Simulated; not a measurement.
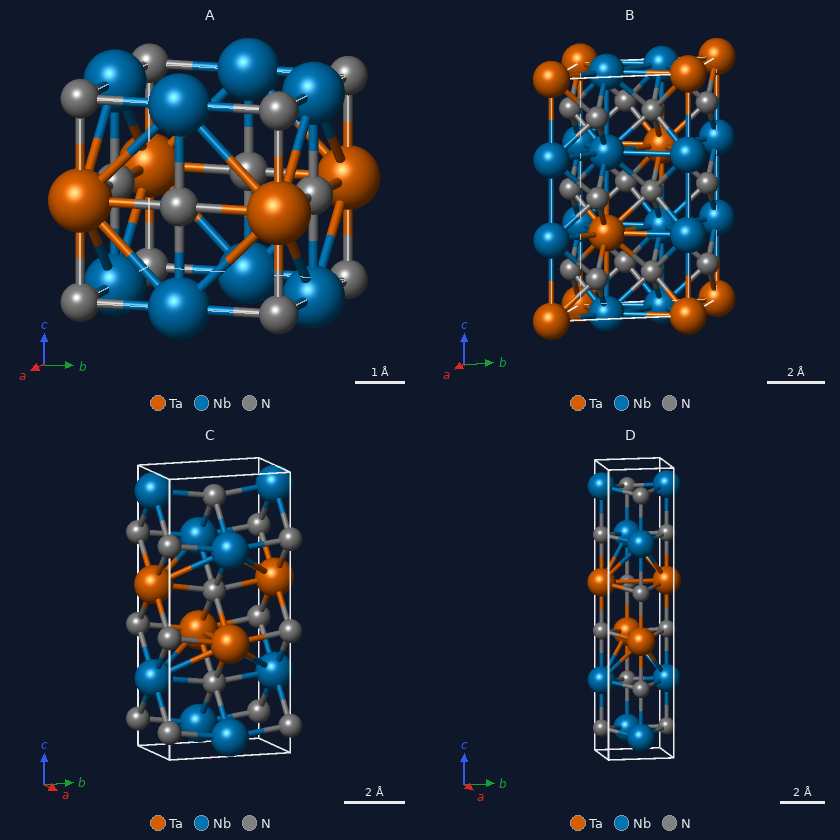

Four structures of TaNb$_{2}$N$_{3}$, each relaxed to rest (conventional cells in solid outline, small ones repeated, each panel with its own scale). Method: DFT PBE, scalar-relativistic, plane waves, PAW, without spin polarisation.

> Name the structure in each panel.

A: 6 atoms a cell on a primitive tetragonal lattice, P4/mmm; B: 18 atoms a cell on a rhombohedral (trigonal R) lattice, R32; C: 12 atoms a cell on a primitive orthorhombic lattice, Pmmn; D: 12 atoms a cell on a primitive tetragonal lattice, P4/nmm.

> Rank them by energy, lowest first.

B, then D (+173 meV/atom), C (+196 meV/atom) and A (+383 meV/atom), energies at zero smearing.

> Collect the results in a table.

| panel | structure | E − E(lowest) (meV/atom) | volume (Å³/atom) | gap (eV) |
| --- | --- | --- | --- | --- |
| B | R32 | 0 | 10.9 | metal |
| D | P4/nmm | 173 | 10.8 | metal |
| C | Pmmn | 196 | 10.8 | metal |
| A | P4/mmm | 383 | 13.1 | metal |

Some of these may be structure types tried for this composition rather than known phases, and the most stable form need not be among them. Gaps are taken on the k-mesh or band path of each run.

Cost: 4 timed runs behind this (PBE cell relaxation; inputs of 6 to 12 atoms) needed 47 s to 9.8 min of wall time each, on 1 to 2 threads of various AMD EPYC and Intel Xeon processors (where recorded). Some hosts were shared, and the program was a development build.
